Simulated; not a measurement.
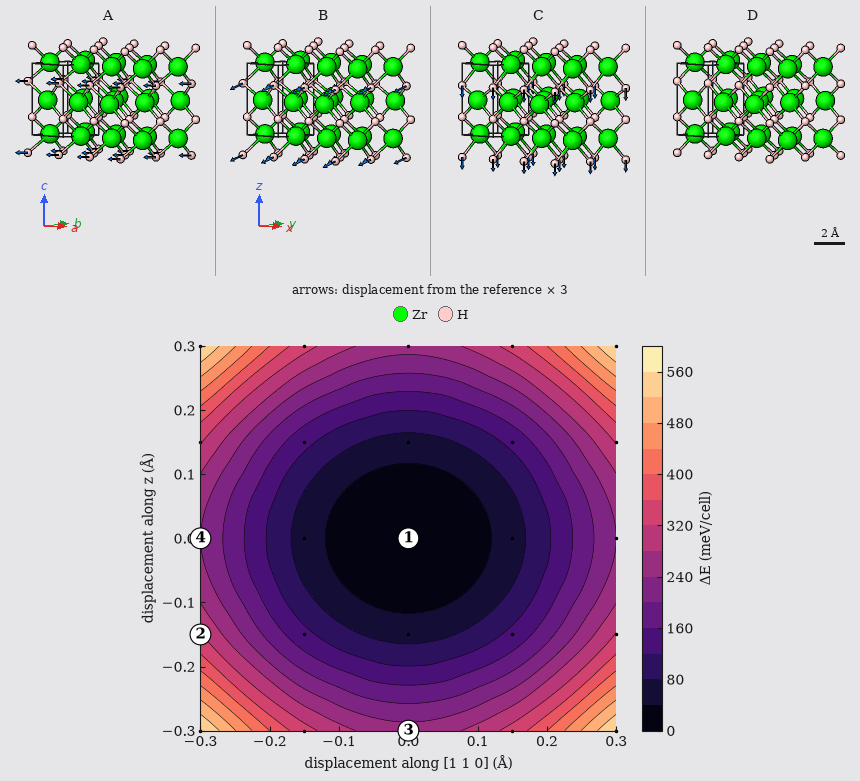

A scan of a crystal of ZrH (P4_2/mmc): an H atom (one in each cell of 4 atoms) is moved over the plane of the Cartesian directions [1 1 0] and z, all else fixed. The map is interpolated between the computed points (dots). The frames are shuffled; each belongs to one numbered point. Style: ball-and-stick. Shown: the cell of the calculation, repeated 3 × 2 × 1 with one cell outlined, nearly along the normal of the scanned plane. Blue arrows: displacements from the reference.

These are results of DFT r2SCAN, scalar-relativistic, plane waves, PAW, not measurements. Settings: plane-wave cutoff 500 eV; k-point mesh 14 × 14 × 10; occupations gaussian; smearing width 0.15 eV; no spin polarisation. Energies (free energies at the smearing named) are counted from the cell as listed in its source, which wasn't relaxed.

> Which frame belongs to which numbered point?

Point 1 is frame D, at (0.00, 0.00) and 0 meV/cell; 2 is frame B, at (−0.30, −0.15) and 323 meV/cell; 3 is frame C, at (0.00, −0.30) and 257 meV/cell; 4 is frame A, at (−0.30, 0.00) and 240 meV/cell. In pairs of (displacement along [1 1 0] (Å); displacement along z (Å)): the lowest computed point lies at (0.00, 0.00) (0 meV/cell), the highest at (−0.30, −0.30), (0.30, −0.30), (0.30, 0.30), (−0.30, 0.30) (563 meV/cell).  Over the ranges scanned the energy rises by about as much along both axes.

Cost: 9 of the runs behind this (r2SCAN single point; inputs of 4 atoms) needed 24 s to 3.3 min of wall time each (median 1.8 min), on one thread of Arm Neoverse V2. Launch command: `dft run input.yaml --threads 1 --pin off --max-ram 2560MiB --backend cpu --events-out ev --progress --plain --runs-dir out`. The hosts were shared, so the times are rough. The program was a development build.
